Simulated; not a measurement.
Here is a crystal structure:

```cif
data_structure
_symmetry_space_group_name_H-M 'P 1'
_symmetry_Int_Tables_number 1
_cell_length_a 3.6530
_cell_length_b 5.1662
_cell_length_c 20.4795
_cell_angle_alpha 90.000
_cell_angle_beta 90.000
_cell_angle_gamma 90.000
_cell_volume 386.49
loop_
_atom_site_label
_atom_site_type_symbol
_atom_site_fract_x
_atom_site_fract_y
_atom_site_fract_z
_atom_site_occupancy
Zr1 Zr 0.50000 0.50000 0.36622 1
S1 S 0.50000 0.00000 0.36622 1
Zr2 Zr 0.00000 0.00000 0.45541 1
S2 S 0.00000 0.50000 0.45541 1
Zr3 Zr 0.50000 0.50000 0.54459 1
S3 S 0.50000 0.00000 0.54459 1
Zr4 Zr 0.00000 0.00000 0.63378 1
S4 S 0.00000 0.50000 0.63378 1
```

What would you see if this were drawn?

The solid is ZrS. Counting shared atoms by their share gives 4 Zr, 4 S, or 8 atoms. Zr takes two kinds of site: 2a with four S at 2.58 Å; 2a with six S in an octahedral arrangement at 2.58 Å. S takes two kinds of site: 2b with four Zr at 2.58 Å; 2b with six Zr in an octahedral arrangement at 2.58 Å. Some metal-metal contacts may not be counted. The contacts within bonding distance build ZrS layers parallel to (001).

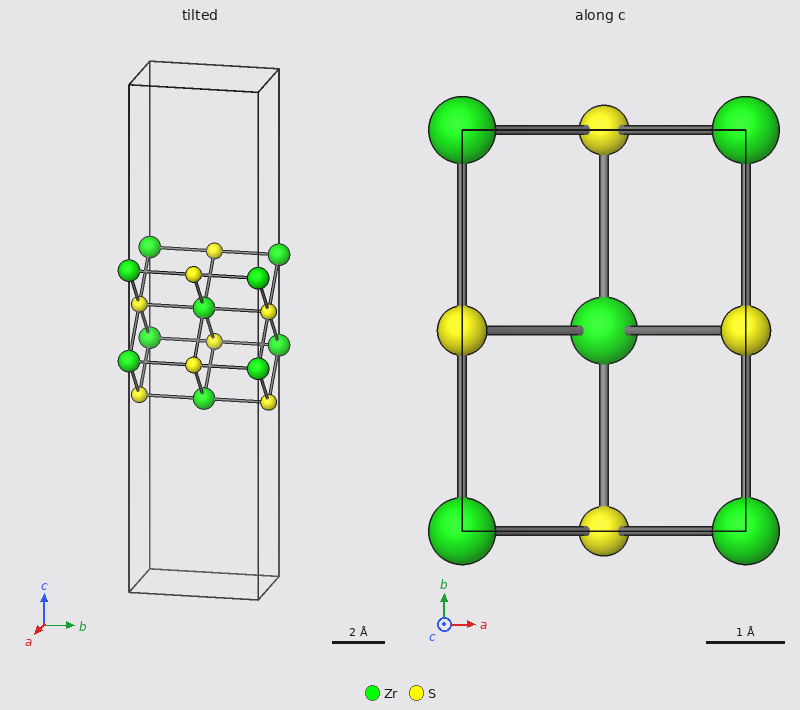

An orthographic ball-and-stick view of the structure, slightly off an axis and along the c axis. One simulation cell is framed, with atoms on its boundary repeated. Colours: zirconium green, sulfur yellow.

The cell started as a structure based on an entry of the Crystallography Open Database, from which, or from its relaxed cell, a slab was cut. Earlier steps of the study may have refined or changed the cell and positions. An electronic-structure calculation with the program was run on it.

At this level of theory the cell isn't at rest (forces up to 2.4 eV/Å), so its distances can differ from those at equilibrium, the more so the softer the solid.

Run time: the PBEsol single point behind this (8 atoms in its input) took 42 s of wall time on one thread of AMD EPYC 7R43 (Zen 3), with a peak memory of 0.69 GiB. The command was `dft run input.yaml --threads 1 --pin off --max-ram 2560MiB --backend cpu --events-out ev --progress --plain --runs-dir out`. The host was shared, so the time is rough. The program was a development build.
